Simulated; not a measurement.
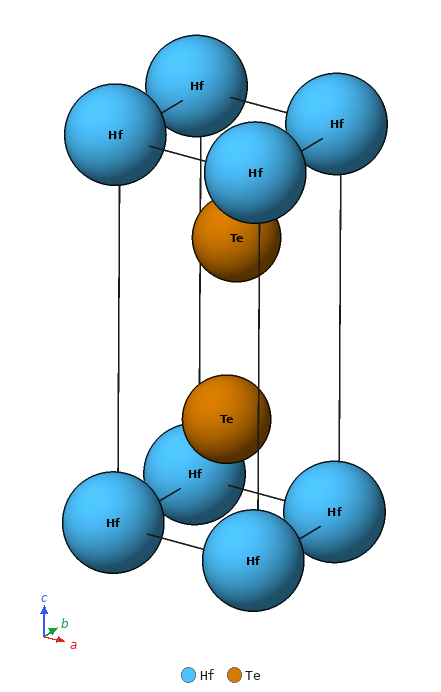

An orthographic spheres-only view of the structure, slightly off an axis. Lines trace the edges of the simulation cell.

Input deck:
```yaml
crystal:
  lattice:
    - [3.8597726192, -0.0237947049, 0.0138935525]
    - [-1.9504931286, 3.3142783861, 0.0276284233]
    - [0.0244726222, 0.0703236271, 6.7627419237]
  atoms:
    - { symbol: Hf, position: [-0.023225067, -0.0150454663, 0.0084409753] }
    - { symbol: Te, position: [0.3762699865, 0.6861488425, 0.2261455978] }
    - { symbol: Te, position: [0.6469565266, 0.3288995161, 0.7654134269] }
basis:
  ecutwfc: 420
kpoints:
  mp_grid: { grid: [12, 12, 6] }
hamiltonian:
  xc: pbesol
scf:
  occupations: { method: gaussian, width: 0.1 }
output:
  forces: true
  stress: true
  eigenvalues: true
```
Run as:
```sh
dft run input.yaml --threads 1 --pin off --max-ram 1331MiB --backend cpu --events-out ev --progress --plain --runs-dir out
```

Results below were computed with an electronic-structure code, DFT PBEsol, scalar-relativistic, plane waves, PAW; the settings were an energy cutoff of 420 eV, a 12×12×6 grid in reciprocal space, Gaussian smearing of 0.1 eV, no spin polarisation.

**What is the band gap, if any?**

No gap: in this calculation bands cross the Fermi level.

**How far is the cell from zero pressure?**

The computed pressure is 14.2 GPa (compressed: it would expand). The stress isn't hydrostatic: its largest component is 16.8 GPa in size.

It goes back to a structure listed in the Materials Project. The cell was then strained or its atoms displaced on purpose. It was run through an electronic-structure code as a DFT input.

At this level of theory the cell isn't at rest (compressed, at 14 GPa and force components up to 4.3 eV/Å), so its distances can differ from those at equilibrium, the more so the softer the solid.

The PBEsol single point behind this (3 atoms in its input) took 3.2 min on one thread (processor not recorded). The program was a development build.
